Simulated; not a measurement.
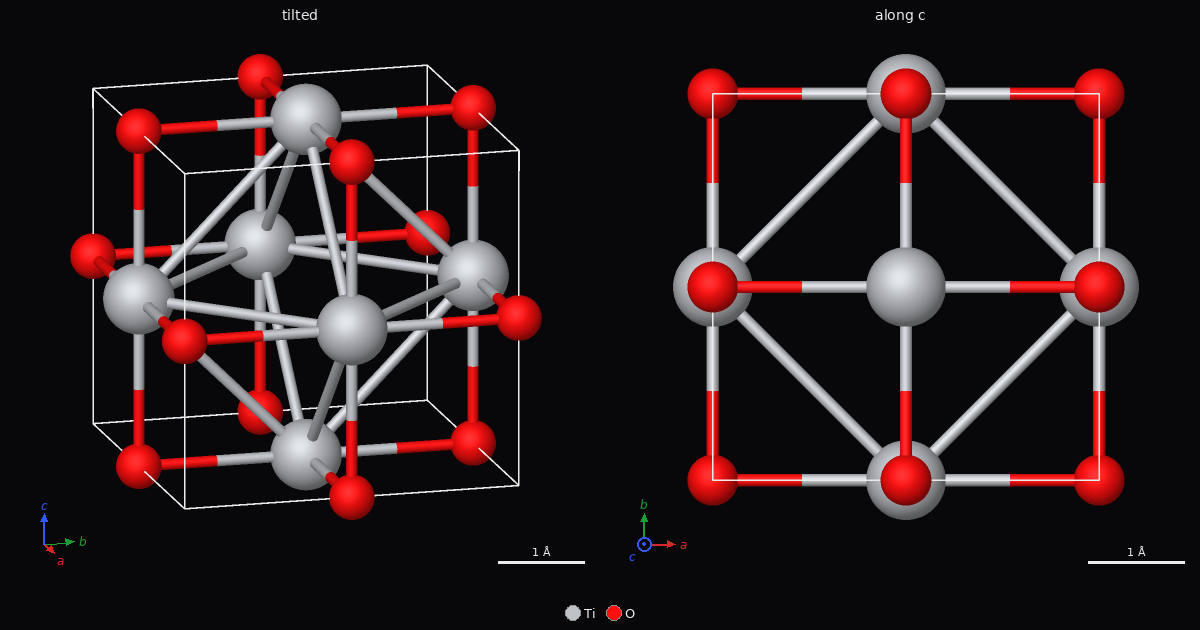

An orthographic ball-and-stick view of the structure, slightly off an axis and along the c axis. The edges of the conventional unit cell are marked. Cell: a = 4.03 Å, b = 4.03 Å, c = 4.03 Å, α = 90.00°, β = 90.00°, γ = 90.00°.

The cell started as a structure listed in the Materials Project. Earlier steps of the study may have refined or changed the cell and positions. It went into a calculation with the program.

> Summary of the structure:

It has the composition TiO. It is primitive cubic, space group Pm-3m (No. 221). Cell content 3 Ti, 3 O; Z = 3. The coordination shell of Ti holds eight Ti and four O (about 2.9 Å to Ti, 2.0 Å to O). O bonds to four Ti in a square planar arrangement at about 2.0 Å. The bonds build a three-dimensional framework.

Setup: DFT PBEsol, scalar-relativistic, plane waves, PAW; an energy cutoff of 420 eV, k-points on a 10×10×10 grid, Gaussian smearing of 0.1 eV, no spin polarisation.

> What does the calculation say: metal or gapped?

No gap: in this calculation bands cross the Fermi level.

> What are the atomic charges by Bader's partition?

Ti +1.28 e; O -1.28 e.

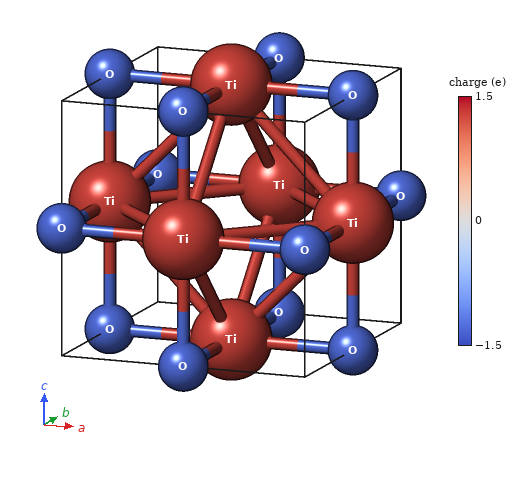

The atoms coloured by those charges. The run's cell of 6 atoms is drawn.

> Does this geometry sit at a stationary point of the energy?

Yes. All forces vanish to within 0.01 eV/Å. The pressure is 0.0 GPa, close to zero.

Timing: a run of the calculation behind this (6 atoms in its input, 3 SCF iterations) took 37 s of wall time on one thread of Intel Xeon 6975P-C (Granite Rapids), with a peak memory of 0.48 GiB. Launch command: `dft run input.yaml --threads 1 --pin off --max-ram 2560MiB --backend cpu --events-out ev --progress --plain --runs-dir out`. The host was shared, so the time is rough. The program was a development build.
